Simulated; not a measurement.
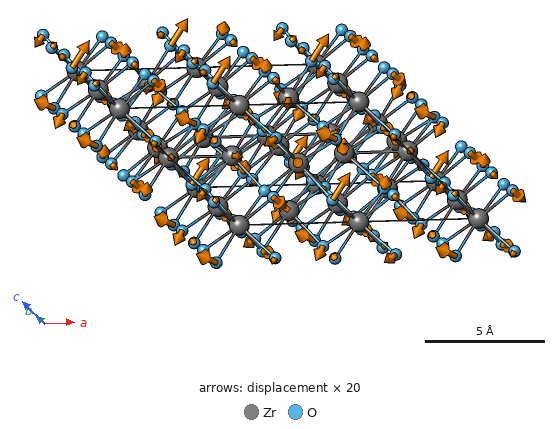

This is a relaxation of a defect cell of composition Zr$_{9}$O$_{16}$ (cell charge +2). The starting structure is drawn; orange arrows show the displacements, magnified 20 times.

The picture is a ball-and-stick view of the larger cell on standard axes (2 times the calculation's cell), seen from a free direction.

Case: Zr interstitial, charge +2, atoms relaxed at the host's cell.

All numbers below come from an electronic-structure code, DFT PBE, scalar-relativistic, plane waves, PAW. (plane-wave cutoff 420 eV; k-point mesh 2 × 2 × 2; occupations gaussian; smearing width 0.01 eV; no spin polarisation; atoms relaxed in a fixed cell; force threshold 0.025 eV/Å; at most 45 steps)

Atoms of which element are displaced furthest, and by how much?

Oxygen: up to 0.070 Å, against 0.033 Å for zirconium.

Describe the change and its energy.

After 2 accepted moves (3 points after the start) the energy has fallen by 0.126 eV per cell of the calculation. Largest force component: 1.1 eV/Å at the start, 0.019 eV/Å at the end. 1 step only repeated the SCF at the same geometry. The largest move is that of an O atom, 0.070 Å roughly along [1 0 1]. Largest moves by element: O 0.070 Å, Zr 0.033 Å. The cell doesn't change. Among the contacts that change: O–Zr 2.199 → 2.275 Å, O–Zr 2.186 → 2.259 Å, Zr–Zr 3.422 → 3.370 Å, O–Zr 2.209 → 2.257 Å. Bond angles that change, for instance: Zr–O–Zr 173.6° → 176.7°, Zr–O–Zr 110.6° → 107.6°, Zr–O–Zr 108.0° → 110.9°.

Limits of the set-up: the k-point mesh may be coarse for a cell with partly filled bands; the periodic images lie only 7.2 Å apart, so the values are limited by the cell's size; the cell is charged, on a uniform background, and energies carry no finite-size correction.

Timing: the PBE relaxation behind this (25 atoms in its input) needed 21 s of wall time on 4 threads of Arm Neoverse V1, with a peak memory of 1.1 GiB. The command was `dft run input.yaml --threads 4 --pin off --max-ram 10240MiB --backend cpu --events-out ev --progress --plain --runs-dir out`. The machine was shared with other jobs. The program was a development build.
